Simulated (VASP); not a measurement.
**A series of single points on HfB**

System: HfB (Fm-3m, 2 atoms in the cell).
Method: Kohn-Sham DFT of a periodic cell, PBE, VASP PAW PBE potentials, recommended, no spin polarisation (VASP 6.6.1).

The 7 runs differ only in the geometry, by an even scaling of the cell at fixed fractional positions. The structure derives from an entry of the Crystallography Open Database.

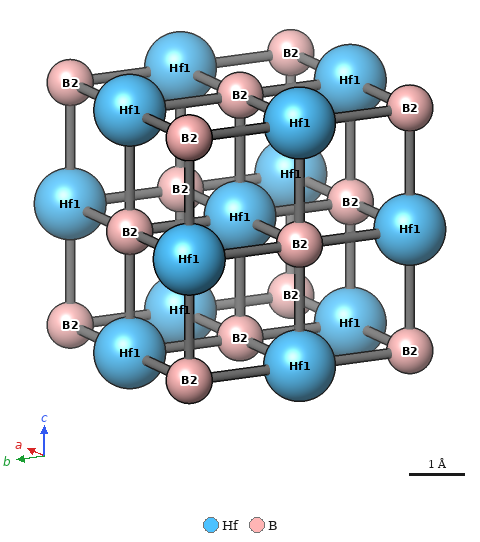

Figure 1. The structure of run 4 (ball-and-stick view of the cell 4 times as large as that of the calculation, set on its symmetry axes, seen at an oblique angle; atoms are numbered from 1 in the order of the input).

## INCAR of run 4
```
SYSTEM = HfB
PREC     = Accurate       ! precision mode
ENCUT    = 520            ! plane-wave cutoff, eV
EDIFF    = 1E-7           ! SCF threshold, eV
ISMEAR   = -1             ! smearing method
SIGMA    = 0.05           ! smearing width, eV
LREAL    = .FALSE.        ! projectors in reciprocal space
LASPH    = .TRUE.         ! aspherical terms in the spheres
NELM     = 100            ! most SCF steps
ALGO     = Normal         ! electronic algorithm
ISIF     = 2              ! what is computed and relaxed
LWAVE    = .FALSE.        ! write WAVECAR
LCHARG   = .FALSE.        ! write CHGCAR
GGA      = PE             ! functional
NBANDS   = 14             ! bands
```

## KPOINTS of run 4
```
Automatic mesh
0
G
  10 10 10
  0 0 0
```

## POSCAR of run 4
```
HfB
1.0
    0.0000000000      2.3100000000      2.3100000000
    2.3100000000      0.0000000000      2.3100000000
    2.3100000000      2.3100000000      0.0000000000
Hf B
1 1
Direct
    0.5000000000      0.5000000000      0.5000000000
    0.0000000000      0.0000000000      0.0000000000
```

Command:
```bash
cat potpaw_PBE.64/Hf_pv/POTCAR potpaw_PBE.64/B/POTCAR > POTCAR
mpirun -np 1 vasp_std > vasp.out
```

Run 3 has the same physical settings and fractional positions; its lattice vectors (Å) are:
```
   0.000000    2.294496    2.294496
   2.294496    0.000000    2.294496
   2.294496    2.294496    0.000000
```

## Results, with one run withheld

| run | volume per atom (Å³) | free energy per atom, from the lowest run given (meV) | pressure (GPa) |
| --- | --- | --- | --- |
| 1 | 11.587 | 288.90 | 49.86 |
| 2 | 11.833 | 217.62 | 42.80 |
| 3 | 12.080 | ? | ? |
| 4 | 12.326 | 105.25 | 30.47 |
| 5 | 12.573 | 62.46 | 25.09 |
| 6 | 12.819 | 27.60 | 20.17 |
| 7 | 13.066 | 0.00 | 15.66 |

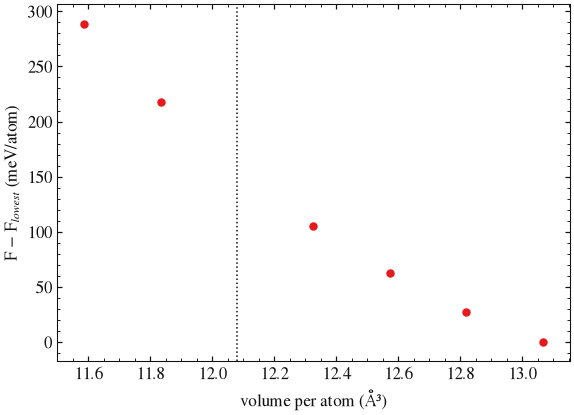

Figure 2. Free energy per atom of the runs given; the dotted line marks run 3.

Estimate the energy of run 3 from the others.

A cubic polynomial in V^(−2/3) (the Birch–Murnaghan form), fitted to the 6 runs given, misses them by at most 0.06 meV per atom. With x = V^(−2/3) − 0.18718 Å⁻², it reads F = 101.02 + 18536 x + 5.6891e+05 x² + 98460 x³ (meV per atom). At run 3 it gives 156.57 meV per atom, and the run itself gives 156.69. The slope of the fit gives a pressure −dF/dV of 36.41 GPa there, and the run prints 36.36 GPa. The two needn't agree exactly: the fit is approximate, and the printed stress carries an error of its own. The fit has no minimum inside this range.

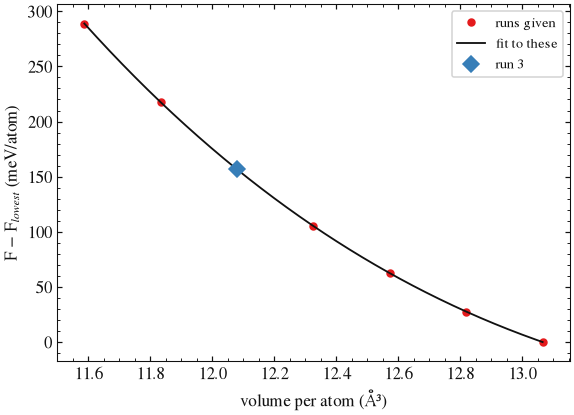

Figure 3. The fit and the withheld run.

## OSZICAR and lines of OUTCAR (run 3)
```
N       E                     dE             d eps       ncg     rms          rms(c)
DAV:   1     0.216365795878E+02    0.21637E+02   -0.69871E+03  1316   0.876E+02
DAV:   2    -0.176559610423E+02   -0.39293E+02   -0.37078E+02  1622   0.192E+02
DAV:   3    -0.186791415417E+02   -0.10232E+01   -0.10204E+01  1652   0.211E+01
DAV:   4    -0.186822788848E+02   -0.31373E-02   -0.31371E-02  1508   0.145E+00
DAV:   5    -0.186822934360E+02   -0.14551E-04   -0.14551E-04  1660   0.897E-02    0.687E+01
DAV:   6    -0.171090859167E+02    0.15732E+01   -0.24651E+00  1568   0.989E+00    0.430E+01
DAV:   7    -0.170829270350E+02    0.26159E-01   -0.86569E-01  1706   0.576E+00    0.923E+00
DAV:   8    -0.170462343799E+02    0.36693E-01   -0.10923E-01  1502   0.205E+00    0.102E+00
DAV:   9    -0.170465180098E+02   -0.28363E-03   -0.55646E-03  1706   0.532E-01    0.139E-01
DAV:  10    -0.170465032451E+02    0.14765E-04   -0.13192E-04  1478   0.772E-02    0.477E-02
DAV:  11    -0.170465024622E+02    0.78283E-06   -0.11598E-05  1652   0.236E-02    0.834E-03
DAV:  12    -0.170465024405E+02    0.21719E-07   -0.29401E-07  1610   0.463E-03
   1 F= -.17046502E+02 E0= -.17041332E+02  d E =-.103400E-01
[... from OUTCAR:]
  free energy    TOTEN  =       -17.04650244 eV
  energy without entropy =      -17.03616247  energy(sigma->0) =      -17.04133246
 E-fermi :   5.2385     XC(G=0): -12.4004     alpha+bet :-15.6387
  free  energy   TOTEN  =       -17.0465024405 eV
  energy  without entropy=      -17.0361624743  energy(sigma->0) =      -17.04133246
```

Notes: Spin–orbit coupling is left out, which matters for Hf.

Wall-clock times with 2 atoms in the input: PBE single point, 6.1 s; PBE equation of state (6 runs), 8 to 13 s each. They ran on one MPI rank of AMD EPYC 9R45 (Zen 5). Each time covers all that its run computed. The hosts were shared, so the times are rough.
